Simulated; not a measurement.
A series of calculations on MgO

## 1. Vibrations

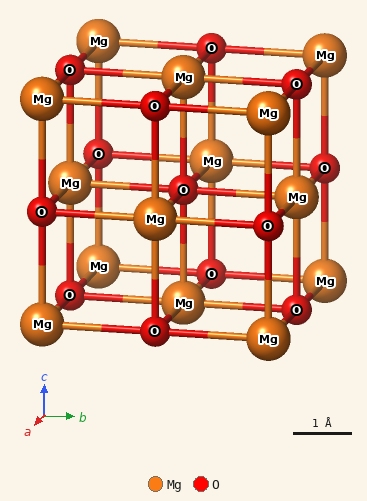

Phonons of solid MgO relaxed at 16 GPa, space group Fm-3m (No. 225), at the zone centre. Style: ball-and-stick. Shown: the conventional cell (4 times the calculation's cell), slightly off an axis. Lengths and directions refer to the drawn axes.

Method: DFT LDA, scalar-relativistic, plane waves, PAW. Set-up: plane-wave cutoff 420 eV; k-point mesh 10 × 10 × 10; occupations fixed; target pressure 16 GPa; no spin polarisation.

Frequencies are those without the non-analytic (LO–TO) term.

List the optical modes.

Answer. The calculation's cell holds 2 atoms, so there are 3 optical modes, in 1 level. The optical modes span T₁u. No level is unstable.

| level | symmetry | frequency (cm⁻¹) | activity |
| --- | --- | --- | --- |
| 1 | T₁u | 485 | infrared-active |

The displacement patterns (one member of each degenerate set):

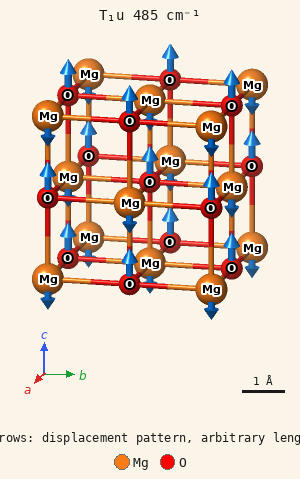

## 2. Vibrations

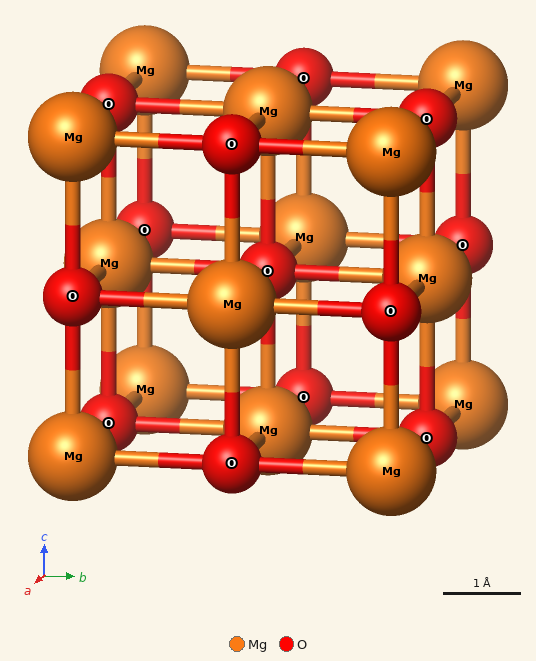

Phonons of solid MgO relaxed at 1 GPa, space group Fm-3m (No. 225), at the zone centre. A ball-and-stick model of the conventional cell (4 times the calculation's cell), seen slightly off an axis. Lengths and directions refer to the drawn axes.

Theory: DFT PBE, scalar-relativistic, plane waves, PAW. (plane-wave cutoff 420 eV; k-point mesh 10 × 10 × 10; occupations fixed; target pressure 1 GPa; no spin polarisation)

Frequencies are those without the non-analytic (LO–TO) term.

Q: Give the spectrum at this point.

A: The calculation's cell holds 2 atoms, so there are 3 optical modes, in 1 level. The optical modes span T₁u. No level is unstable.

```tsv
level	symmetry	frequency (cm⁻¹)	activity
1	T₁u	371	infrared-active
```

The displacement patterns (one member of each degenerate set):

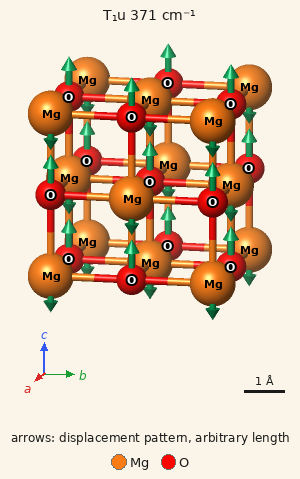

## 3. Softest mode

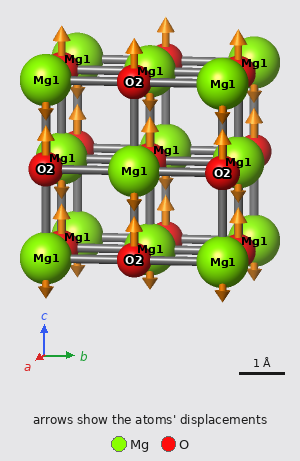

The lowest optical mode of crystalline MgO relaxed at 20 GPa, space group Fm-3m (No. 225), at the zone centre. Displacements are drawn as orange arrows; their common scale and sign are arbitrary. A ball-and-stick model of the conventional cell (4 times the calculation's cell), seen slightly off an axis. Lengths and directions refer to the drawn axes.

Level of theory: DFT LDA, scalar-relativistic, plane waves, PAW.

Input file:
```yaml
crystal:
  lattice:
    - [0.0, 2.0146314409, 2.0146314409]
    - [2.0146314409, 0.0, 2.0146314409]
    - [2.0146314409, 2.0146314409, 0.0]
  atoms:
    - { symbol: Mg, position: [0.0, 0.0, 0.0] }
    - { symbol: O, position: [0.5, 0.5, 0.5] }
basis:
  ecutwfc: 420
kpoints:
  mp_grid: { grid: [10, 10, 10] }
hamiltonian:
  xc: lda
scf:
  occupations: { method: fixed }
output:
  eigenvalues: true
phonons:
  method: dfpt
  dielectric: true
  rigid_motions: translations
  eigenvectors: true
```

Launched with:
```bash
dft run input.yaml --threads 1 --pin off --max-ram 3072MiB --backend cpu --events-out ev --progress --plain --runs-dir out
```

Frequencies are those without the non-analytic (LO–TO) term.

### Is the structure stable against all modes at this point?

Yes: this softest mode has a real frequency, and so have all others here. That speaks for this wave vector alone: the rest of the zone wasn't checked in this run. This is the T₁u mode (triply degenerate; one member of the set is drawn) at 62.2 meV, the only optical level, infrared-active by symmetry. The O sublattice moves against the Mg sublattice, along c; it stretches the shortest Mg–O bonds (2.01 Å); the kinetic energy is shared as O 60 %, Mg 40 %. Its infrared intensity is 27 (D/Å)²/amu for the set. The value is the transverse one; the longitudinal partner lies at 791 cm⁻¹.

Wall-clock times: LDA phonon run (2 runs), 17 to 19 s each; PBE phonon run, 30 s. They ran on one thread of Intel Xeon at 2.5 GHz (Skylake/Cascade Lake). The times give a sense of scale, and aren't a controlled comparison. The hosts were shared, and the program was a development build.
